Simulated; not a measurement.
MnAu

Input

```
crystal:
  lattice:
    - [3.188725, 0.0, 0.0]
    - [0.0, 3.188725, 0.0]
    - [0.0, 0.0, 3.309863]
  atoms:
    - { symbol: Mn, position: [0.509408149, 0.5, 0.5], spin: 4.0 }
    - { symbol: Au, position: [0.0, 0.0, 0.0] }
magnetization:
  spin_polarized: true
kpoints:
  mp_grid: { grid: [10, 10, 10] }
scf:
  occupations: { method: fermi_dirac, width: 0.03 }
hamiltonian:
  xc: pbe
  pseudopotentials: { kind: paw }
output:
  forces: true
  stress: true
  eigenvalues: true
  efg: { contact_densities: true }
  write_density: true
  write_potential: true
  elf: true
  volumetric_format: npy
```

Command:

```sh
dft run input.yaml --threads 1 --pin off --max-ram 3072MiB --backend cpu --events-out ev --progress --plain --runs-dir out
```

Below, planes, directions and counts refer to the conventional cell (a = 3.19 Å, b = 3.31 Å, c = 3.19 Å, α = 90.00°, β = 90.00°, γ = 90.00°).

Space group Pmm2; a structure from a database of computed crystals, not necessarily the ambient phase; changed on purpose from its base cell (atom 1 (Mn) moved by [0.03, 0.0, 0.0] Å, PAW files); spin-polarised.

The calculation used DFT, PBE, PAW with the program's default frozen-core files, scalar-relativistic.

Core electrons are frozen (PAW), and the valence fields are smoothed inside the atomic spheres.

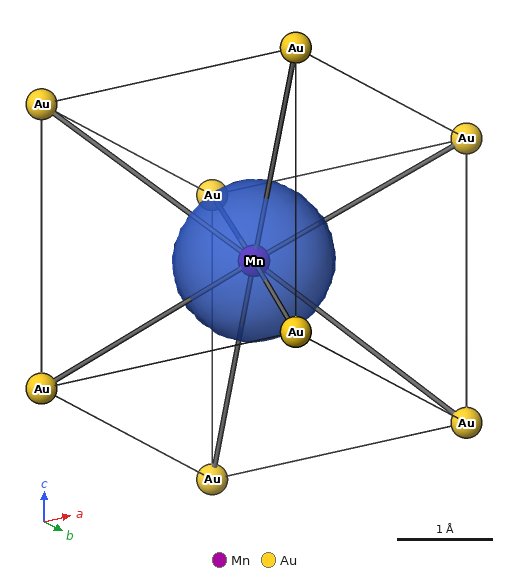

Figure 1. Isosurfaces of the spin density at +0.3 (blue) and −0.3 e/Å³ (red), seen at an oblique angle. Sticks mark near contacts.

### Which atoms carry the moments, and with what signs?

The spin density sits on Mn: +4.0 μB in one cell of 2 atoms, with smaller moments on Au (up to +0.10 μB): parallel moments, as they must be, since the calculation's own cell holds one magnetic site. The cell of the calculation (2 atoms) carries 4.2 μB of net spin moment. Only one sign reaches the isovalue.

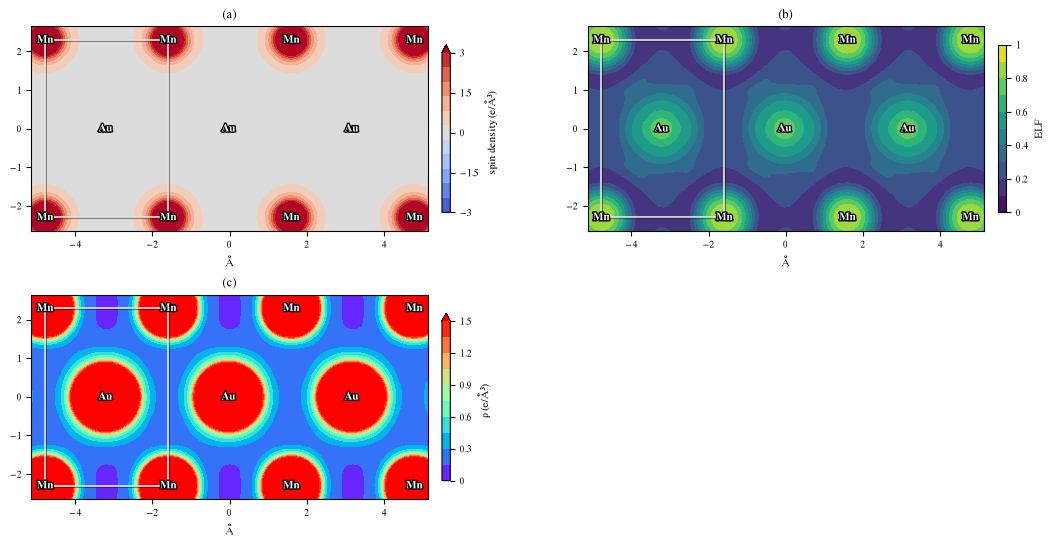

Figure 2. (a) spin density; (b) ELF; (c) valence electron density on the (110) plane of the conventional cell.

### What does the map show?

- Atoms in the plane: Mn and Au.
- Mn–Au (2.78 Å): ρ at the midpoint is about 0.28 e/Å³; the ELF is about 0.30 at the midpoint: no shared electron pair shows on this line.
- Between the atoms the lowest density in this plane is 0.13 e/Å³.
- The features right at Mn and Au lie inside the PAW spheres, where the map follows smoothed inner orbitals and isn't to be read closely.

### Does the calculation make it a metal, or give it a gap?

It has no gap at the Fermi level in this calculation.

Cost: the run behind this (2 atoms in its input) needed 46 s on one thread of Intel Xeon Platinum 8375C (Ice Lake). The host was shared, and the program was a development build.
